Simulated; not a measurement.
**A series of single points on MgO**

System: MgO (Cmcm, 4 atoms in the cell).
Method: DFT PBE, scalar-relativistic, plane waves, PAW, no spin polarisation.

The 5 runs differ only in the geometry, by a shift of atoms along one path in a fixed cell. The shift s is measured from run 3: Mg1 moves along the Cartesian direction (0.00, 1.00, 0.00), and Mg2, O3 and O4 with it in fixed proportion. The structure derives from an entry of the Crystallography Open Database.

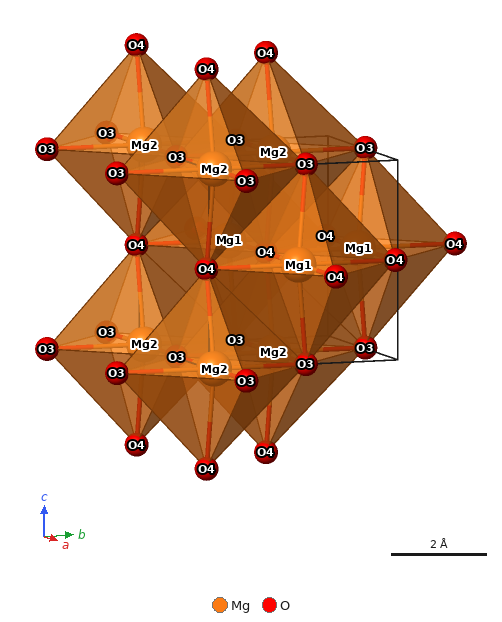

Figure 1. The structure of run 3 (polyhedral view of the cell 2 times as large as that of the calculation, set on its symmetry axes, seen slightly off an axis; polyhedra are completed across the faces of the cell; atoms are numbered from 1 in the order of the input). An atom can appear more than once, as a periodic image.

### Input of run 3
```yaml
crystal:
  lattice:
    - [0.0, -2.1269229054, -2.1269229054]
    - [0.0, 2.1269229054, -2.1269229054]
    - [4.2538458108, 0.0, 0.0]
  atoms:
    - { symbol: Mg, position: [0.4735533433, 0.5264466567, 0.5] }
    - { symbol: Mg, position: [0.0264466567, -0.0264466567, 0.0] }
    - { symbol: O, position: [0.5129553781, 0.4870446219, 0.0] }
    - { symbol: O, position: [-0.0129553781, 0.0129553781, 0.5] }
basis:
  ecutwfc: 420
kpoints:
  mp_grid: { grid: [8, 8, 6] }
hamiltonian:
  xc: pbe
scf:
  occupations: { method: gaussian, width: 0.05 }
output:
  forces: true
  stress: true
  eigenvalues: true
```

Command:
```bash
dft run input.yaml --threads 2 --pin off --max-ram 5120MiB --backend cpu --events-out ev --progress --plain --runs-dir out
```

Lattice vectors (Å) and fractional positions of run 3:
```
   0.000000   -2.126923   -2.126923
   0.000000    2.126923   -2.126923
   4.253846    0.000000    0.000000
Mg  0.473553  0.526447  0.500000
Mg  0.026447 -0.026447  0.000000
O   0.512955  0.487045  0.000000
O  -0.012955  0.012955  0.500000
```

Run 4 differs from it as follows:
```diff
-    - { symbol: Mg, position: [0.4735533433, 0.5264466567, 0.5] }
-    - { symbol: Mg, position: [0.0264466567, -0.0264466567, 0.0] }
-    - { symbol: O, position: [0.5129553781, 0.4870446219, 0.0] }
-    - { symbol: O, position: [-0.0129553781, 0.0129553781, 0.5] }
+    - { symbol: Mg, position: [0.4559222388, 0.5440777612, 0.5] }
+    - { symbol: Mg, position: [0.0440777612, -0.0440777612, 0.0] }
+    - { symbol: O, position: [0.5215922968, 0.4784077032, 0.0] }
+    - { symbol: O, position: [-0.0215922968, 0.0215922968, 0.5] }
```

### Results, with one run withheld

| run | shift s of Mg1 (Å) | free energy per atom, from the lowest run given (meV) | pressure (GPa) | gap on the mesh (eV) | force along the path (eV/Å) |
| --- | --- | --- | --- | --- | --- |
| 1 | −0.2625 | 34.53 | 0.72 | 4.38 | 2.472 |
| 2 | −0.0375 | 0.00 | 0.17 | 4.44 | −1.219 |
| 3 | 0.0000 | 14.33 | 0.40 | 4.41 | −1.839 |
| 4 | 0.0750 | ? | ? | ? | ? |
| 5 | 0.1500 | 131.69 | 2.31 | 4.20 | −4.462 |

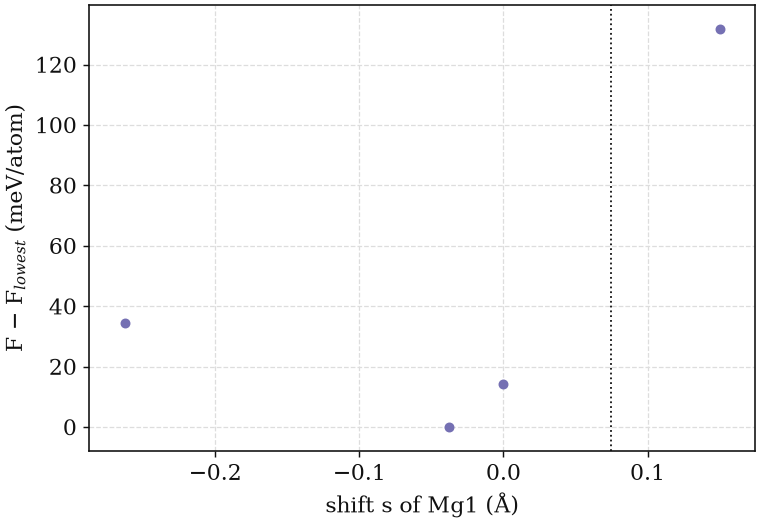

Figure 2. Free energy per atom of the runs given; the dotted line marks run 4.

Fit the runs given and predict run 4.

A quadratic polynomial in the coordinate, fitted to the 4 runs given, misses them by at most 0.18 meV per atom. With x = s + 0.0375, it reads F = −0.16674 + 313.4 x + 2078.5 x² (meV per atom). At run 4 it gives 61.40 meV per atom, and the run itself gives 60.72. The slope of the fit gives a force −dF/ds of −3.124 eV/Å along the path (summed over the atoms that move), and the printed forces give −3.119 eV/Å. The fit has its minimum at s = −0.1129 Å. The gap on the mesh lies between 4.20 eV (run 5) and 4.44 eV (run 2); run 4 has 4.33 eV. These are gaps of this functional on this mesh, which can miss the band edges; they aren't the measured gap.

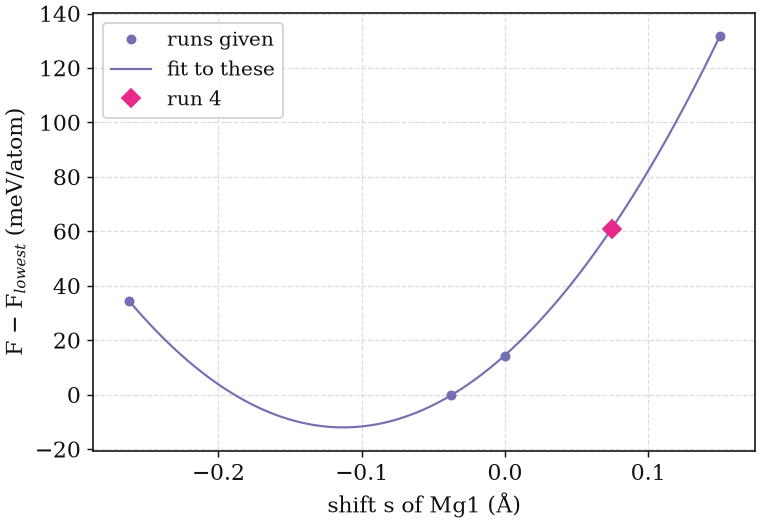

Figure 3. The fit and the withheld run.

### Output, shortened to warnings, some set-up lines, iterations and results (run 4)
```
Basis set: ecut = 420 eV, 727 PW (Γ), exchange–correlation on 48×48×60 points (8 copies of the dense FFT grid, shifted against one another)
Symmetry: 8 space group operations
k-points: 84 of 384
Initial density: superposition of atomic densities (neutral atoms: chi_scale 0, normalization atom), corrected by the library's trained network
[...]
SCF iter   1: F=—  HF=-4987.989028 eV  |F-HF|=—  |Δ(HF+E_count)|=         —  Δρ=7.01e-4  dr2=7.87e-5  ethr=1.77e-3  ⟨swp⟩=5.5  Hψ=7578  notcnv=0
SCF iter   2: F=—  HF=-4987.989134 eV  |F-HF|=—  |Δ(HF+E_count)|=   1.06e-4  Δρ=3.53e-4  dr2=1.40e-5  ethr=2.46e-7  ⟨swp⟩=2.4  Hψ=3929  notcnv=0
SCF iter   3: F=—  HF=-4987.989218 eV  |F-HF|=—  |Δ(HF+E_count)|=   8.40e-5  Δρ=8.62e-5  dr2=7.00e-7  ethr=4.37e-8  ⟨swp⟩=2.8  Hψ=2872  notcnv=0
SCF iter   4: F=-4987.989223 eV  HF=-4987.989223 eV  |F-HF|=1.83e-7  |Δ(HF+E_count)|=   4.38e-6  Δρ=1.73e-5  dr2=3.12e-8  ethr=2.19e-9  ⟨swp⟩=2.1  Hψ=2803  notcnv=0
SCF iter   5: F=-4987.989223 eV  HF=-4987.989223 eV  |F-HF|=7.67e-10  |Δ(HF+E_count)|=   1.91e-7  Δρ=1.77e-6  dr2=3.32e-10  ethr=9.75e-11  ⟨swp⟩=2.0  Hψ=2854  notcnv=0
SCF iter   6: F=-4987.989223 eV  HF=-4987.989223 eV  |F-HF|=3.37e-11  |Δ(HF+E_count)|=  8.26e-10  Δρ=3.75e-7  dr2=2.17e-11  ethr=1.04e-12  ⟨swp⟩=1.0  Hψ=4370  notcnv=0
SCF 1 converged in 6 iterations: F = -4987.989223 eV  dr2 = 2.17e-11
SCF converged after 6 iterations
Free energy (F): -4987.989223 eV
Harris-Foulkes:  -4987.989223 eV  (|F-HF|=3.37e-11)
Internal energy: -4987.989223 eV  (E = F + TS)
E sigma→0 (E₀):  -4987.989223 eV
Fermi energy:    9.997034 eV
--- Per-component energies (eV) ---
  E_band       = -597.753078
  E_kinetic    = 510.015809
  E_local      = -3246.034532  (includes V_loc(G=0)·N_el)
  E_nonlocal   = 285.572155
  E_hartree    = 1123.632285
  E_xc         = -210.065549
  E_vxc        = -269.159905  (∫ρ·V_xc dr)
  E_paw        = -900.176324  (= ΣΔE_a)
  E_vpaw       = -125.416165  (= ΣTr[D̂ρ^β])
  E_aug_tail   = 0.004955  (compensation charges beyond the density's cutoff)
  E_ewald      = -2550.938021
  E_smearing   = -0.000000  (= −TS)
  E_closure    = 0.000000  (closes the sum)
  Σ components = -4987.989223   (vs F -4987.989223, Δ=0.00e0)
--- Forces (eV/Å), atoms counted from 1 ---
  atom   1  Mg     0.00000000    -1.36812598     0.00000000
  atom   2  Mg     0.00000000     1.36812598     0.00000000
  atom   3  O      0.00000000     0.39036705     0.00000000
  atom   4  O      0.00000000    -0.39036705     0.00000000
  max |Σ_I F_I| component: 1.67e-16 eV/Å
--- Stress (GPa, compression-positive) ---
        2.526727       0.000000       0.000000
        0.000000       2.531833       0.000000
        0.000000       0.000000      -1.627644
  P = ⅓ Tr σ = 1.1436 GPa (11.436 kbar)
```

Run times: 5 timed runs behind this (PBE single point; inputs of 4 atoms) took 1.2 to 1.6 s of wall time each (median 1.3 s), on 2 threads of virtual AMD Turin (Zen 5). The hosts were shared, and the program was a development build.
